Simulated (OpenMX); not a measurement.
**Energy of TlBiSe₂ along an even scaling of the cell**

System: TlBiSe₂ (R-3m, 4 atoms in the cell).
Method: Kohn-Sham DFT of a periodic cell, LDA, OpenMX 2013 LDA set, no spin polarisation (OpenMX 3.8.5).

The 7 runs differ only in the geometry, by an even scaling of the cell at fixed fractional positions. The structure derives from a Materials Project entry.

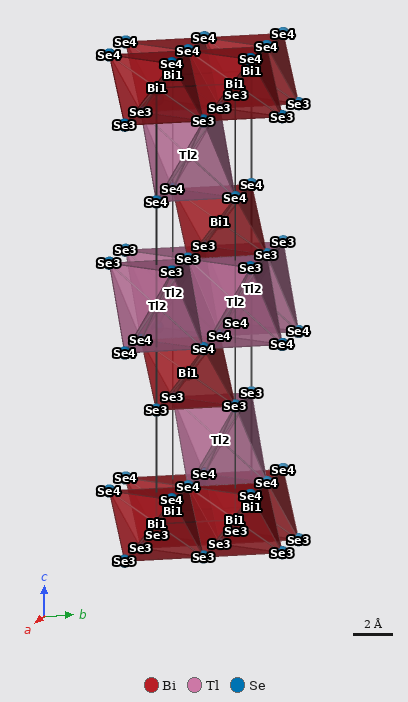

Figure 1. The structure of run 4 (polyhedral view of the cell 3 times as large as that of the calculation, set on its symmetry axes, seen slightly off an axis; polyhedra are completed across the faces of the cell; atoms are numbered from 1 in the order of the input). An atom can appear more than once, as a periodic image.

## Input of run 4
```
System.CurrrentDirectory             ./
System.Name                          TlBiSe2
DATA.PATH                            ./DFT_DATA13
level.of.stdout                      1
level.of.fileout                     0
Species.Number                       3
<Definition.of.Atomic.Species
  Bi  Bi8.0-s3p2d2f1         Bi_CA13
  Tl  Tl8.0-s3p2d2f1         Tl_CA13
  Se  Se7.0-s3p2d2           Se_CA13
Definition.of.Atomic.Species>

Atoms.Number                         4
Atoms.SpeciesAndCoordinates.Unit     FRAC
<Atoms.SpeciesAndCoordinates
    1  Bi    0.0000000000    0.0000000000    0.0000000000   7.500  7.500
    2  Tl    0.5000000000    0.5000000000    0.5000000000   9.500  9.500
    3  Se    0.2611963700    0.2611963700    0.2611963700   3.000  3.000
    4  Se    0.7388036300    0.7388036300    0.7388036300   3.000  3.000
Atoms.SpeciesAndCoordinates>

Atoms.UnitVectors.Unit               Ang
<Atoms.UnitVectors
     2.1411642013    1.2362017280    7.5849806900
    -2.1411642013    1.2362017280    7.5849806900
     0.0000000000   -2.4724034560    7.5849806900
Atoms.UnitVectors>

scf.XcType                           LDA
scf.SpinPolarization                 off
scf.ElectronicTemperature            580.226
scf.energycutoff                     500.0
scf.maxIter                          100
scf.EigenvalueSolver                 band
scf.Kgrid                            7 7 7
scf.Mixing.Type                      rmm-diisk
scf.Init.Mixing.Weight               0.05
scf.Min.Mixing.Weight                0.001
scf.Max.Mixing.Weight                0.3
scf.Mixing.History                   25
scf.Mixing.StartPulay                8
scf.criterion                        1.0e-8
scf.stress.tensor                    on
MD.Type                              nomd
Band.dispersion                      on
Band.Nkpath                          9
<Band.kpath
    9   0.000000  0.000000  0.000000    0.500000  0.000000  0.000000  G L
    6   0.500000  0.000000  0.000000    0.500000  0.184375 -0.184375  L B1
   10   0.815625  0.500000  0.184375    0.500000  0.500000  0.500000  B Z
    5   0.500000  0.500000  0.500000    0.000000  0.000000  0.000000  Z G
   11   0.000000  0.000000  0.000000    0.342188  0.000000 -0.342188  G X
    5   0.657812  0.342188  0.000000    0.500000  0.500000  0.000000  Q F
    4   0.500000  0.500000  0.000000    0.657812  0.657812  0.184375  F P1
    9   0.657812  0.657812  0.184375    0.500000  0.500000  0.500000  P1 Z
    4   0.500000  0.000000  0.000000    0.815625  0.342188  0.342188  L P
Band.kpath>
```

Command:
```bash
openmx TlBiSe2.dat -nt 1 > TlBiSe2.std
```

Lattice vectors (Å) and fractional positions of run 4:
```
   2.141164    1.236202    7.584981
  -2.141164    1.236202    7.584981
   0.000000   -2.472403    7.584981
Bi  0.000000  0.000000  0.000000
Tl  0.500000  0.500000  0.500000
Se  0.261196  0.261196  0.261196
Se  0.738804  0.738804  0.738804
```

Run 3 has the same physical settings and fractional positions; its lattice vectors (Å) are:
```
   2.126794    1.227905    7.534073
  -2.126794    1.227905    7.534073
   0.000000   -2.455810    7.534073
```

## Results, with one run withheld

| run | volume per atom (Å³) | free energy per atom, from the lowest run given (meV) | gap on the mesh (eV) |
| --- | --- | --- | --- |
| 1 | 28.308 | 0.02 | 0.13 |
| 2 | 28.911 | 0.00 | 0.07 |
| 3 | 29.513 | ? | ? |
| 4 | 30.115 | 11.66 | 0.02 |
| 5 | 30.717 | 22.50 | 0.06 |
| 6 | 31.320 | 36.26 | 0.10 |
| 7 | 31.922 | 52.55 | 0.14 |

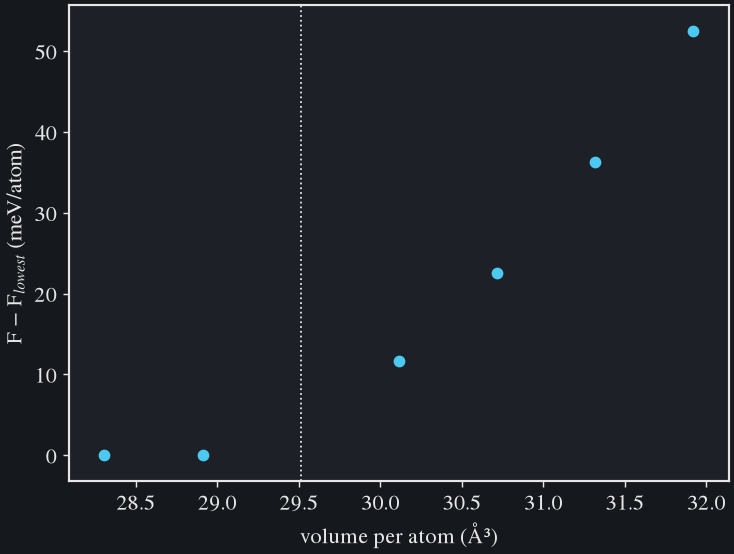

Figure 2. Free energy per atom of the runs given; the dotted line marks run 3.

Estimate the energy of run 3 from the others.

A cubic polynomial in V^(−2/3) (the Birch–Murnaghan form), fitted to the 6 runs given, misses them by at most 0.01 meV per atom. With x = V^(−2/3) − 0.10318 Å⁻², it reads F = 12.554 − 6998.5 x + 9.2938e+05 x² + 1.8186e+06 x³ (meV per atom). At run 3 it gives 4.03 meV per atom, and the run itself gives 3.99. The fit has its minimum at 28.609 Å³ per atom, where V d²F/dV² gives 54 GPa. Cell shape and fractional positions are held, so this is the stiffness under even scaling; the relaxed bulk modulus wasn't computed. The gap on the mesh lies between 0.02 eV (run 4) and 0.14 eV (run 7); run 3 has 0.03 eV. These are gaps of this functional on this mesh, which can miss the band edges; they aren't the measured gap.

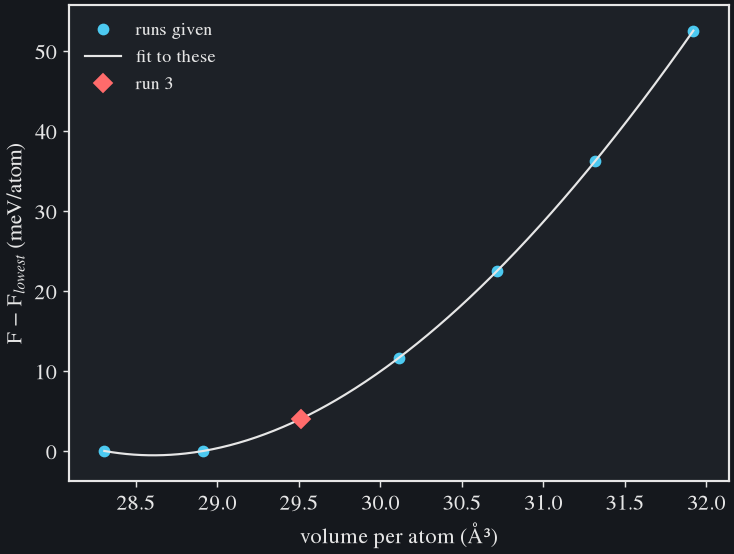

Figure 3. The fit and the withheld run.

## Some lines of the output (run 3)
```
[...]
  Cell_Volume =    796.650132855067 (Bohr^3)
        Total energy (Hartree) at MD = 1
   kloop=0
   kloop=1
   kloop=171
```

Notes: Points of doubt noted for this run: few d functions beyond semicore. Spin–orbit coupling is left out, which matters for Bi and Tl. With a small basis of atomic orbitals these values can differ much from converged plane-wave results.

Wall-clock times with 4 atoms in the input: LDA band structure, 4.6 min; LDA single point (6 runs), 4.5 to 6.5 min each. They ran on one thread of AMD EPYC 7R43 (Zen 3). Each time covers all that its run computed. The hosts were shared, so the times are rough.
